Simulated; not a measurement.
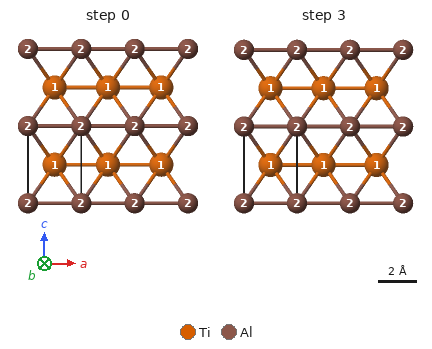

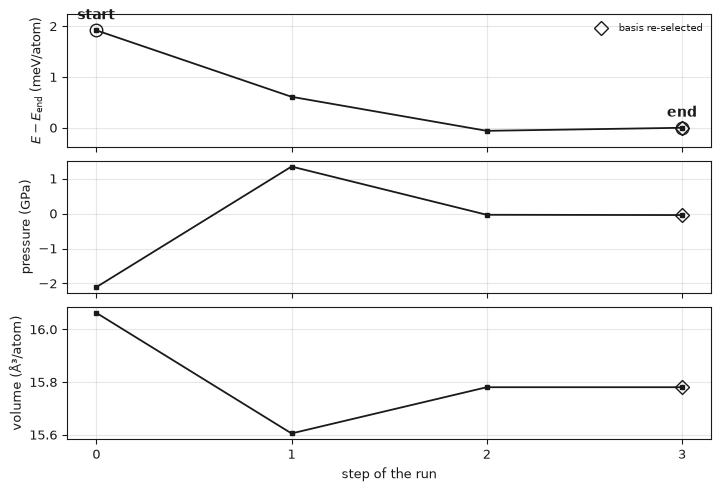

First and last geometry of a relaxation of a crystal of TiAl (set up in P4/mmm), with the history of the run. A ball-and-stick model of the cell of the calculation, repeated 3 × 1 × 2 with one cell outlined, seen along the b axis.

All numbers below come from DFT PBEsol, scalar-relativistic, plane waves, PAW. Settings: plane-wave cutoff 420 eV; k-point mesh 14 × 14 × 10; occupations gaussian; smearing width 0.1 eV; no spin polarisation; cell and atoms relaxed; force threshold 0.005 eV/Å; at most 80 steps.

**Read the history and describe the run.**

It converged. The atoms keep their places relative to the cell (all moves are under 0.005 Å). The volume changes by −1.8 %, with a = b 2.811 → 2.795 Å (−0.6 %), c 4.066 → 4.041 Å (−0.6 %). Among the contacts that change: Ti1–Al2 2.843 → 2.826 Å, Ti1–Ti1 2.811 → 2.795 Å, Al2–Al2 2.811 → 2.795 Å. The space group stays P4/mmm (No. 123). Over 2 accepted moves (3 points after the start) the energy falls by 1.9 meV per atom. All forces vanish by symmetry, so only the cell relaxes. Pressure: −2.11 GPa at the start and −0.04 GPa at the end. At 1 point the geometry stayed and the basis and grid were re-selected for the new cell (energy shift of 0.1 meV per atom at most each time).

| step | E − E(0), meV/atom | pressure, GPa | volume, Å³/atom | note |
| --- | --- | --- | --- | --- |
| 0 | 0.00 | -2.11 | 16.063 |  |
| 1 | -1.31 | 1.35 | 15.605 |  |
| 2 | -1.98 | -0.03 | 15.781 |  |
| 3 | -1.92 | -0.04 | 15.781 | same geometry, new basis |

Timing: a run of the PBEsol cell relaxation behind this (2 atoms in its input) took 20 s of wall time on one thread of Intel Xeon Platinum 8375C (Ice Lake), with a peak memory of 0.45 GiB. Command: `dft run input.yaml --threads 1 --pin off --max-ram 2560MiB --backend cpu --events-out ev --progress --plain --runs-dir out`. The host was shared with other jobs. The program was a development build.
